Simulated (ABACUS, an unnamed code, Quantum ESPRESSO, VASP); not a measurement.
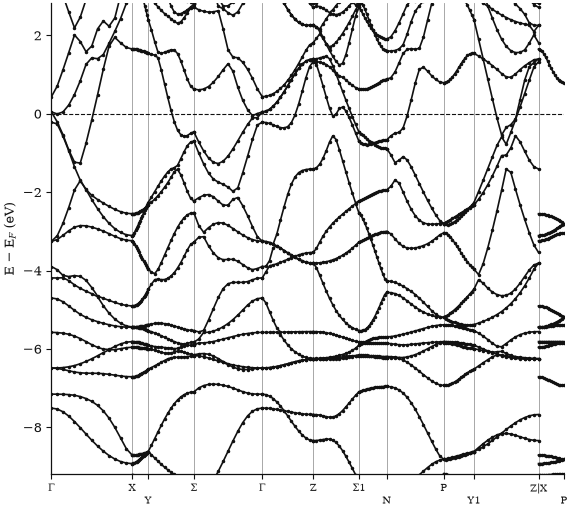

Band structure. Energies are counted from the Fermi level.

**Which system does the plot belong to?**
A. hexagonal-diamond (lonsdaleite-type) Ge, space group P6_3/mmc (No. 194), 4 atoms in the cell (a = 3.998 Å, c = 6.599 Å (hexagonal axes)); LDA
B. fcc Cu, space group Fm-3m (No. 225), 1 atom in the primitive cell (cubic a = 3.615 Å); PBE
C. SrAuSi₃, space group I4mm (No. 107), 5 atoms in the primitive cell (a = 4.428 Å, c = 9.910 Å (tetragonal axes)); TPSS
D. zincblende SiO, space group F-43m, 2 atoms in the primitive cell (cubic a = 4.867 Å); PBE

C. A metal: bands cross the Fermi level along this path. At Y the nearest levels lie 2.26 eV below and 1.54 eV above the Fermi level. A body-centred tetragonal lattice: the path Γ–X–Y–Σ–Γ–Z–Σ1–N–P–Y1–Z|X–P runs through the special points of its Brillouin zone.

Method: TPSS, VASP PAW PBE potentials, release 64 (Au, Sr_sv, Si), no spin polarisation, no spin-orbit coupling, 9×9×9 k mesh, 520 eV cutoff, Fermi-Dirac smearing of 0.05 eV (VASP).

The PAW data sets were made with another functional. Spin-orbit coupling is left out, which matters for Au. The cell is a database's computed one. Bands are joined in order of energy, so crossings between the computed points show as kinks or gaps. In reduced coordinates of the cell that was run, X is (0.5, −0.5, 0), Y is (0.5, −0.5, 0.1), Σ is (0.3, −0.3, 0.3), Z is (0.5, 0.5, −0.5), Σ1 is (0.7, 0.3, −0.3), N is (0.5, 0, 0), P is (0.75, −0.25, −0.25) and Y1 is (0.9, 0.1, −0.5).

How long it took:

- VASP: 20 min of wall time on 1 core of an Intel Xeon 6975P-C (Granite Rapids), started by `mpirun -np 1 vasp_std > vasp.out`.

The time is that of one run on a shared host, so it is rough.
